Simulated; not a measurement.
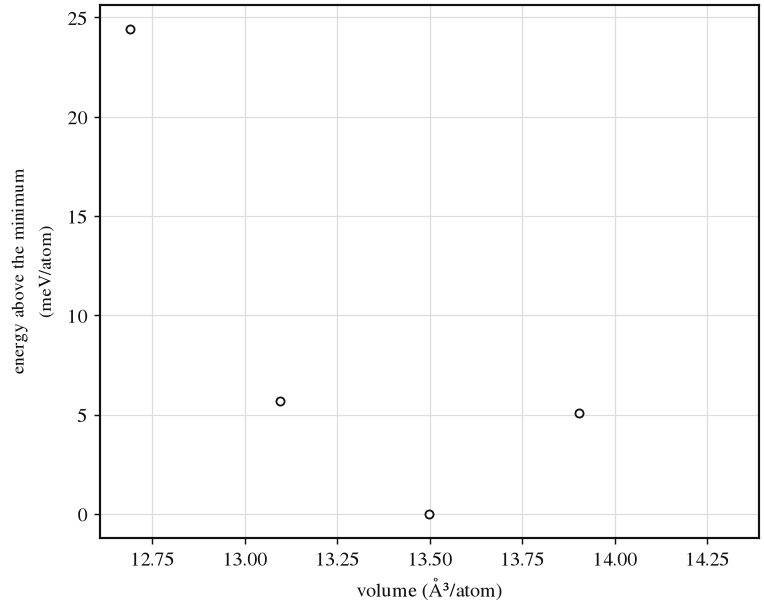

Plotted: energy above the minimum against volume for Ga₃Ni₂, space group P-3m1 (No. 164).

Cell as given: a = 4.010 Å, b = 4.010 Å, c = 4.848 Å, α = 90.00°, β = 90.00°, γ = 120.00°; 5 atoms.

Computed with an electronic-structure code: third-order Birch-Murnaghan fit to density functional energies at scaled volumes of the given relaxed cell, shape and atoms relaxed at each volume (as far as symmetry leaves them free); energies count from the fitted minimum; plane waves with PAW datasets, Γ-centred k mesh. Level: PBEsol, no spin polarisation.

wave cutoff 420 eV; k mesh 12×12×8; occupations Gaussian; smearing width 0.1 eV.

The point at volume 14.309 Å³/atom is left out of the plot. What does the calculation give there?

```json
{"volume (Å³/atom)": "14.309", "energy above the minimum (meV/atom)": "19.3"}
```

Limits of the calculation: no spin polarisation, a magnetic state may lie lower.

Wall time of the runs with 5 atoms in the input, where recorded: PBEsol fixed-volume relaxation (4 runs), 2.5 to 2.7 min each; PBEsol cell relaxation, 3.1 min. They ran on one thread of Arm Neoverse N1. Each time covers all that its run computed. The hosts were shared with other jobs. The program was a development build.
